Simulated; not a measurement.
The structure in question:

```
Si W
1.0
     8.44640    0.00000    0.00000
     0.00000    3.20250    0.00000
    -2.42849    0.00000    5.92676
Si W
8 4
Direct
  0.83450 0.50156 0.41725
  0.83450 0.49844 0.91725
  0.16550 0.49844 0.58275
  0.16550 0.50156 0.08275
  0.33450 0.00156 0.41725
  0.33450 0.99844 0.91725
  0.66550 0.99844 0.58275
  0.66550 0.00156 0.08275
  0.00000 0.95316 0.75000
  0.00000 0.04684 0.25000
  0.50000 0.45316 0.75000
  0.50000 0.54684 0.25000
```

> Interpret the file: composition, symmetry and coordination.

Formula: Si$_{2}$W. Its lattice is base-centred monoclinic, its space group C2/c (No. 15). Atoms per cell: 12 (8 Si, 4 W). W bonds to ten Si at 2.52 to 2.71 Å. Some metal-metal contacts may not be counted. The bonds build a three-dimensional framework.

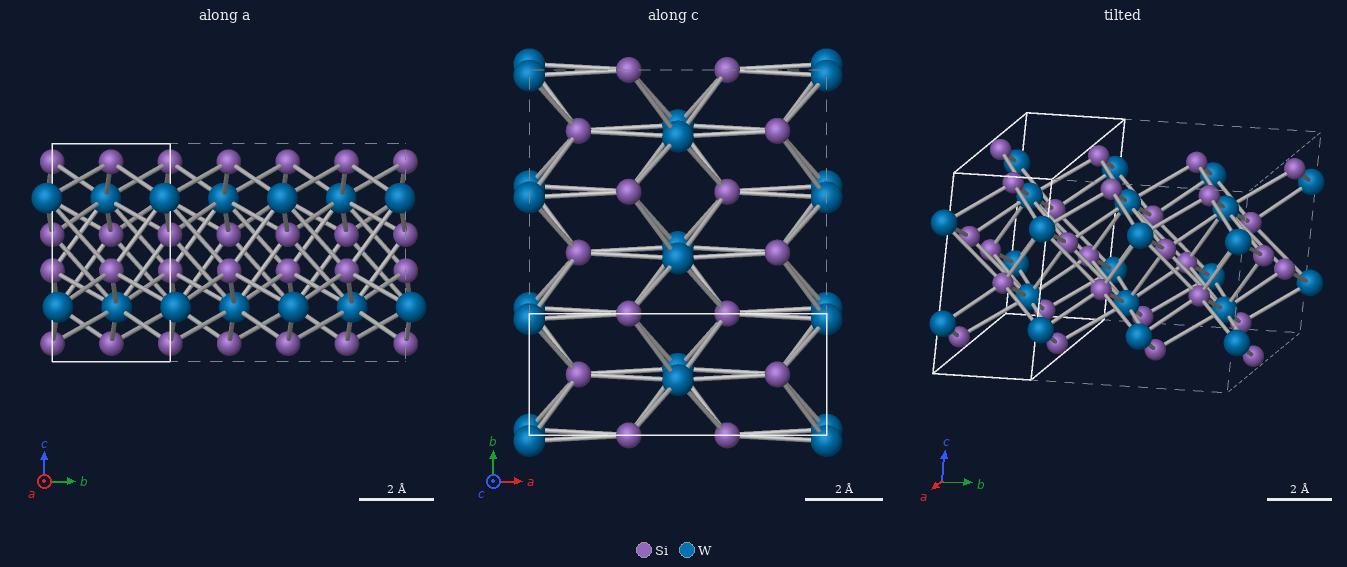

This ball-and-stick model is shown along the a axis, along the c axis and slightly off an axis. The structure is repeated 1×3×1 times; solid lines mark one conventional unit cell.

The model was built from a structure as deposited in the Crystallography Open Database. The cell was then strained or its atoms displaced on purpose. The program was used for an electronic-structure calculation on it.

At this level of theory the cell isn't at rest (forces up to 2.1 eV/Å), so its distances can differ from those at equilibrium, the more so the softer the solid.

The PBEsol single point behind this (6 atoms in its input) needed 28 s (wall time) on 2 threads of AMD EPYC 9R45 (Zen 5), with a peak memory of 1.8 GiB. Command: `dft run input.yaml --threads 2 --pin off --max-ram 5120MiB --backend cpu --events-out ev --progress --plain --runs-dir out`. The host was shared with other jobs. The program was a development build.
